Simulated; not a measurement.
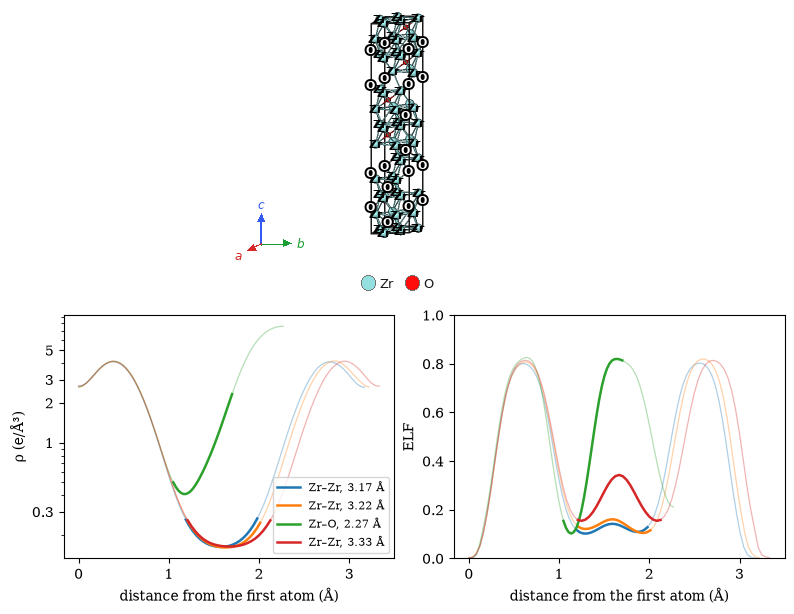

Zr$_{3}$O. Valence charge density (pseudo) and electron localisation function along straight lines between neighbouring atoms. Thin, pale parts lie inside the atomic spheres. The structure is drawn too.

Space group R32; a structure from a database of computed crystals, not necessarily the ambient phase.

Level of theory: DFT r2SCAN, scalar-relativistic, plane waves, PAW.

In a PAW calculation such maps are meaningful between the atoms, not at the nuclei.

```xyz
48
Lattice="5.6545 0.0000 0.0000 -2.8273 4.8969 0.0000 0.0000 0.0000 31.1597" Properties=species:S:1:pos:R:3 pbc="T T T"
Zr    1.8655    0.0335    5.1934
Zr   -0.9617    1.6658   15.5798
Zr    1.8655    3.2981   25.9663
Zr    4.6928    1.5988    5.1934
Zr    1.8655    3.2312   15.5798
Zr   -0.9618    4.8635   25.9663
Zr    0.9606    1.5908    2.5884
Zr    3.7878    3.2231   12.9749
Zr    0.9605    4.8554   23.3616
Zr   -0.9684    1.6773    0.0000
Zr    1.8589    3.3096   10.3864
Zr    1.8589    0.0450   20.7732
Zr    1.9367    0.0000    0.0000
Zr   -0.8905    1.6323   10.3864
Zr    1.9367    3.2646   20.7732
Zr    3.7247    3.2596    7.7980
Zr    0.8974    4.8919   18.1848
Zr    0.8974    1.6273   28.5712
Zr    1.8589    3.2197    0.0000
Zr   -0.9683    4.8520   10.3864
Zr    4.6861    1.5874   20.7732
Zr    3.7878    0.0415    7.7980
Zr    0.9606    1.6738   18.1848
Zr   -1.8667    3.3062   28.5712
Zr    3.7966    0.0365    2.5884
Zr    0.9693    1.6688   12.9749
Zr   -1.8579    3.3011   23.3616
Zr    1.9235    3.2646    5.1934
Zr    1.9235    0.0000   15.5798
Zr   -0.9037    1.6323   25.9663
Zr    0.9693    1.5959    7.7980
Zr   -1.8580    3.2282   18.1848
Zr    0.9693    4.8605   28.5712
Zr    3.7246    3.2697    2.5884
Zr    3.7247    0.0050   12.9749
Zr    0.8974    1.6374   23.3616
O     0.0000    0.0000    9.0843
O     2.8273    1.6323   19.4710
O     0.0000    3.2646   29.8575
O     0.0000    0.0000    3.9003
O     2.8273    1.6323   14.2867
O     0.0000    3.2646   24.6735
O     2.8273    1.6323    1.3022
O     0.0000    3.2646   11.6886
O     0.0000    0.0000   22.0754
O     2.8273    1.6323    6.4862
O     0.0000    3.2646   16.8730
O     0.0000    0.0000   27.2594
```

### Compare the contacts.

Zr–Zr (3.17 Å): the density is about 0.16 e/Å³ at the midpoint; the ELF is about 0.15 at the midpoint: no shared electron pair shows on this line.
Zr–Zr (3.22 Å): ρ is about 0.16 e/Å³ halfway; the ELF is about 0.15 at the midpoint; no shared electron pair shows on this line.
Zr–O (2.27 Å): ρ at the midpoint is about 0.42 e/Å³; the ELF peaks at about 0.80 in the valence shell of O, 0.6 Å from its nucleus, and drops to about 0.10 between the two atoms: no shared electron pair shows on this line.
Zr–Zr (3.33 Å): the density is about 0.16 e/Å³ at the midpoint; the ELF is about 0.35 at the midpoint.

Run time: the r2SCAN single point behind this (16 atoms in its input) took 8 min on 4 threads of Intel Xeon at 2.5 GHz (Skylake/Cascade Lake), with a peak memory of 3.7 GiB. Command: `dft run input.yaml --threads 4 --pin off --max-ram 10240MiB --backend cpu --events-out ev --progress --plain --runs-dir out`. The host was shared, so the time is rough. The program was a development build.
